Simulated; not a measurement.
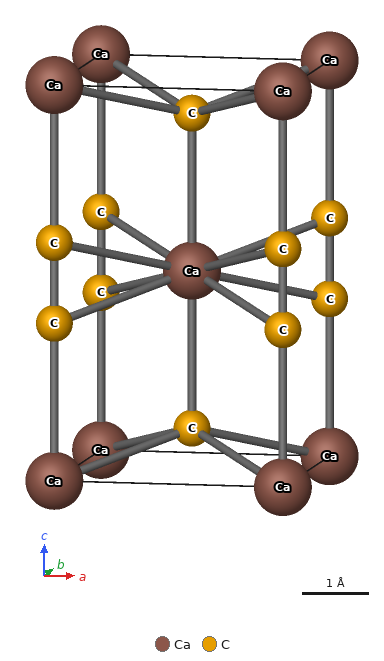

Lattice vibrations of solid CaC$_{2}$ relaxed at 12 GPa, space group I4/mmm (No. 139), at the zone centre. The picture is a ball-and-stick view of the conventional cell (2 times the calculation's cell), seen slightly off an axis. Lengths and directions refer to the drawn axes.

These are results of an electronic-structure code, DFT LDA, scalar-relativistic, plane waves, PAW, not measurements. Set-up: plane-wave cutoff 420 eV; k-point mesh 10 × 10 × 10; occupations fixed; target pressure 12 GPa; no spin polarisation.

Frequencies are those without the non-analytic (LO–TO) term.

List the optical modes.

Answer. The calculation's cell holds 3 atoms, so there are 6 optical modes, in 4 levels. The optical modes span E_u + E_g + A₂u + A₁g. No level is unstable.

| level | symmetry | frequency (cm⁻¹) | activity |
| --- | --- | --- | --- |
| 1 | E_u | 332 | infrared-active |
| 2 | E_g | 359 | Raman-active |
| 3 | A₂u | 396 | infrared-active |
| 4 | A₁g | 1916 | Raman-active |

The displacement patterns (one member of each degenerate set):

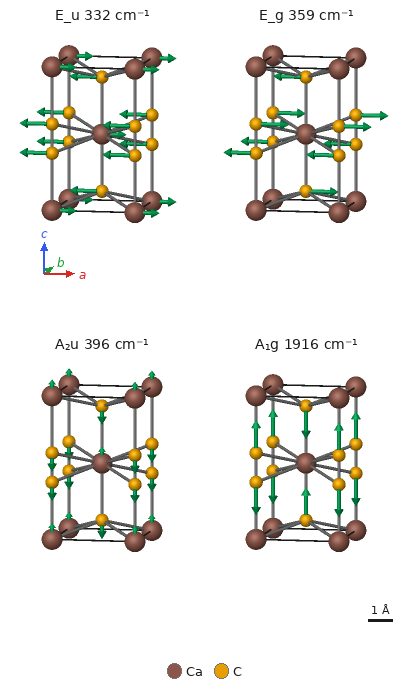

The LDA phonon run behind this took 43 s of wall time on one thread (processor not recorded). The program was a development build.
